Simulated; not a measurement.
The coordinates of a crystal:

```
CELL_PARAMETERS angstrom
5.51757 0.00000 0.00000
0.00000 5.51757 0.00000
0.00000 0.00000 3.25878
ATOMIC_POSITIONS crystal
Zn 0.18197 0.18197 0.50000
Zn 0.81803 0.81803 0.50000
Zn 0.68197 0.31803 0.00000
Zn 0.31803 0.68197 0.00000
O 0.81725 0.18275 0.50000
O 0.18275 0.81725 0.50000
O 0.68275 0.68275 0.00000
O 0.31725 0.31725 0.00000
```

> Summarise the structure in words.

The structure is one of ZnO. It is primitive tetragonal, space group P4_2/mnm (No. 136). The cell comprises 4 formula units: 4 Zn, 4 O. Each Zn atom is coordinated by four O in a distorted tetrahedral arrangement at 1.94 to 2.01 Å. Each O atom is coordinated by four Zn in a distorted tetrahedral arrangement at 1.94 to 2.01 Å. The bonds build a three-dimensional framework.

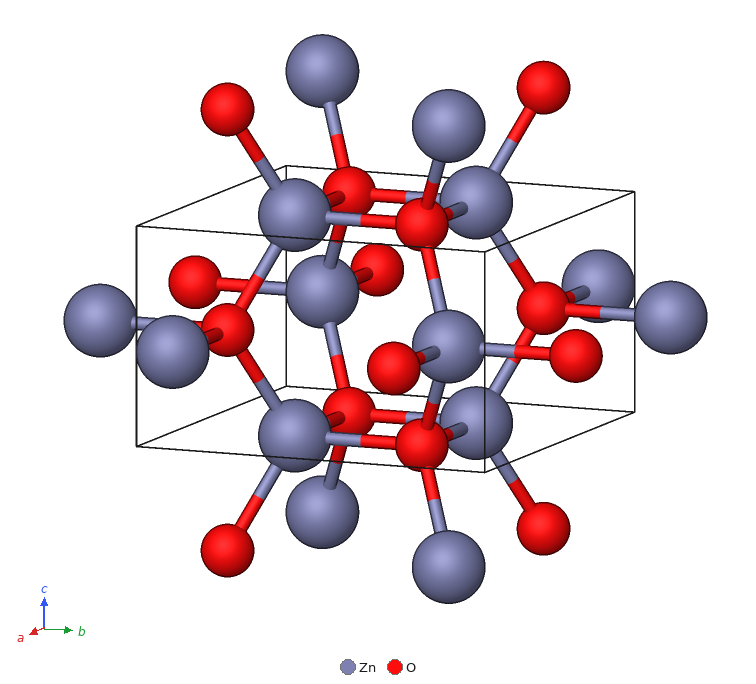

View slightly off an axis, drawn as a ball-and-stick model. The conventional unit cell is outlined; an atom on or near a face, edge or corner is repeated at each equivalent position. The bonded neighbours beyond the faces are included. Colours: zinc blue, oxygen red.

The structure was taken from a structure listed in the Materials Project. Earlier steps of the study, as a rule a relaxation of our own, may have changed the cell and positions, so they can lie some per cent off the listed ones. The program was used for an electronic-structure calculation on it.

At this level of theory the run's own cell isn't at rest (stretched, at -6 GPa), so its distances can differ from those at equilibrium, the more so the softer the solid.

The LDA single point behind this (8 atoms in its input) took 15 s on 2 threads of Intel Xeon at 2.5 GHz (Skylake/Cascade Lake), with a peak memory of 0.47 GiB. The command was `dft run input.yaml --threads 2 --pin off --max-ram 5120MiB --backend cpu --events-out ev --progress --plain --runs-dir out`. The host was shared, so the time is rough. The program was a development build.
